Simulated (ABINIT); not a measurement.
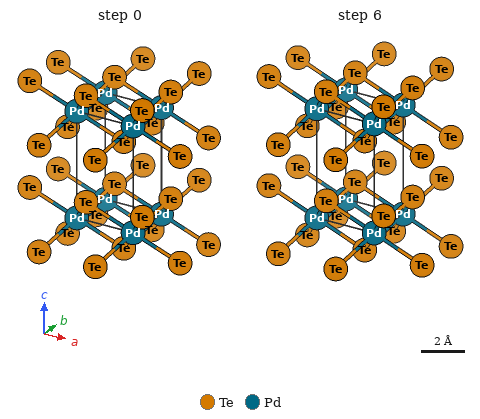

The structure of solid Te$_{2}$Pd (set up in P-3m1) before (left) and after (right) a relaxation, at one scale.

Style: ball-and-stick. Shown: the cell of the calculation, slightly off an axis.

The run lets cell and atoms move.

Method: Kohn-Sham DFT of a periodic cell, PBE, PseudoDojo NC SR PBE v0.4.1 standard in ABINIT 10.8.3.

The input:
```
# Pseudopotentials
pp_dirpath "./"
pseudos "Te.upf, Pd.upf"

# Structure
acell 3*1.0
rprim
     7.6278795021     0.0000000000     0.0000000000
    -3.8139397510     6.6059374258     0.0000000000
     0.0000000000     0.0000000000     9.6871140601
ntypat 2
znucl 52 46
natom 3
typat 1 1 2
chkprim 0
chksymtnons 0
tolsym 1.0e-6
xred
            2/3            1/3            3/4
            1/3            2/3            1/4
            0.0            0.0            0.0

# Plane-wave basis
ecut 41.0
ecutsm 0.5

# k points
kptopt 1
ngkpt 6 6 4
nshiftk 1
shiftk 0.0 0.0 0.0

# Exchange and correlation
ixc 11

# Bands and occupations
nband 30
occopt 3
tsmear 0.05 eV

# SCF cycle
nstep 80
tolvrs 1.0e-12

# Output
iomode 3
prteig 0
prtebands 0
prtwf 0
prtden 0

# Relaxation
ionmov 2
optcell 2
ntime 50
tolmxf 2.0e-5
dilatmx 1.08
```

Run as
```bash
abinit run.abi > log 2>&1
```

**Summarise the run.**

The run was cut off at its time limit before it had confirmed the relaxation, so the last structure need not be the relaxed one. The energy falls by 0.140 eV per cell of the calculation in 6 geometry steps. The largest force component goes from 1 to 0.012 eV/Å. The pressure goes from 7.23 to −0.38 GPa. The largest moves relative to the cell, 0.055 Å, are those of Te atoms. Pd stays in place. Cell: a = b 4.037 → 4.114 Å (+1.9 %), c 5.126 → 5.246 Å (+2.3 %). Volume +6.3 %. Among the contacts that change: Pd–Te 2.660 → 2.740 Å. The space group stays P-3m1 (No. 164). Cost: 25 min on 1 thread of Arm Neoverse V2, on a shared host, peak memory 0.18 GiB.
